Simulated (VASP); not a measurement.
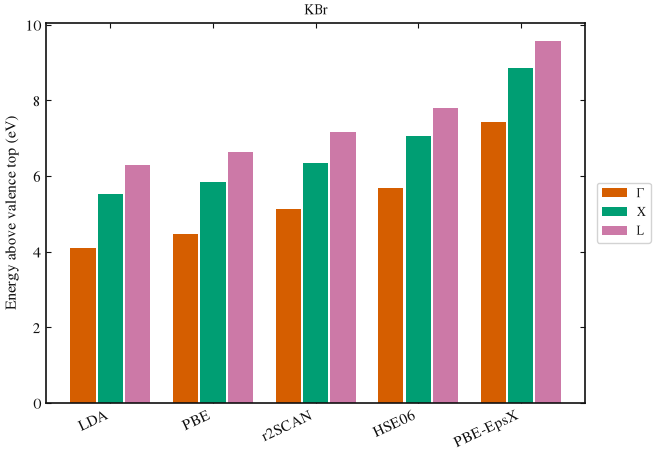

Lowest conduction level at each named k point, counted from the valence-band top at Γ, by several methods on one cell of rocksalt KBr, space group Fm-3m (No. 225), 2 atoms in the primitive cell; cubic a = 6.560 Å. All runs are without spin-orbit coupling and carry no moments.

### Does PBE-EpsX shift these levels rigidly from PBE?

The shifts are +2.96 eV at Γ, +3.02 eV at X and +2.95 eV at L, and at points that aren't plotted +3.13 eV (W): over the named points that both runs hold, a spread of 0.18 eV on a mean of 3.01 eV, so one shift describes them well.

### How do the methods rank at Γ?

From low to high: LDA 4.09, PBE 4.48, r2SCAN 5.13, HSE06 5.68, PBE-EpsX 7.44 eV.

### Do the methods agree on which of these conduction levels is lowest?

Yes: all put it at Γ.

| method | program | Γ (eV) | X (eV) | L (eV) |
| --- | --- | --- | --- | --- |
| LDA | VASP | 4.09 | 5.53 | 6.29 |
| PBE | VASP | 4.48 | 5.84 | 6.63 |
| r2SCAN | VASP | 5.13 | 6.34 | 7.17 |
| HSE06 | VASP | 5.68 | 7.07 | 7.81 |
| PBE-EpsX | VASP | 7.44 | 8.86 | 9.58 |

Settings. LDA: VASP PAW LDA potentials, release 64 (K_sv, Br), 8×8×8 k mesh, 520 eV cutoff, Gaussian smearing of 0.03 eV (VASP). PBE: VASP PAW PBE potentials, release 64 (K_sv, Br), 8×8×8 k mesh, 520 eV cutoff, Gaussian smearing of 0.03 eV (VASP 6.6.1). r2SCAN: VASP PAW PBE potentials, release 64 (K_sv, Br), 8×8×8 k mesh, 520 eV cutoff, Gaussian smearing of 0.03 eV (VASP 6.6.1). HSE06: VASP PAW PBE potentials, release 64 (K_sv, Br), 4×4×4 k mesh, 520 eV cutoff, Gaussian smearing of 0.03 eV (VASP). PBE-EpsX: a hybrid whose share of exact exchange is set to 1/ε∞, VASP PAW PBE potentials, release 64 (K_sv, Br), 4×4×4 k mesh, 520 eV cutoff, Gaussian smearing of 0.03 eV (VASP 6.6.1).

These are five of the 7 methods that were run on this cell. Spin-orbit coupling is left out, which matters for Br. The cell was derived from a database entry in an earlier step, so it needn't be the measured one. LDA, GGA and most meta-GGA functionals understate gaps. r2SCAN, HSE06 and PBE-EpsX: the PAW data sets were made with another functional. HSE06 and PBE-EpsX: the k mesh is thin for exact exchange.

Wall-clock times with 2 atoms in the input: LDA band structure, 72 s on one MPI rank; PBE band structure, 77 s on one MPI rank; HSE06 band structure, 2.3 min on 4 MPI ranks; r2SCAN band structure, 4.6 min on one MPI rank; PBE-EpsX band structure, 5.6 min on 4 MPI ranks. They ran on Intel Xeon Platinum 8259CL (Skylake/Cascade Lake) or Intel Xeon Platinum 8488C (Sapphire Rapids). Launch command of the longest: `mpirun -np 4 vasp_std > vasp.out`. This isn't a like-for-like benchmark. The hosts were shared with other jobs.
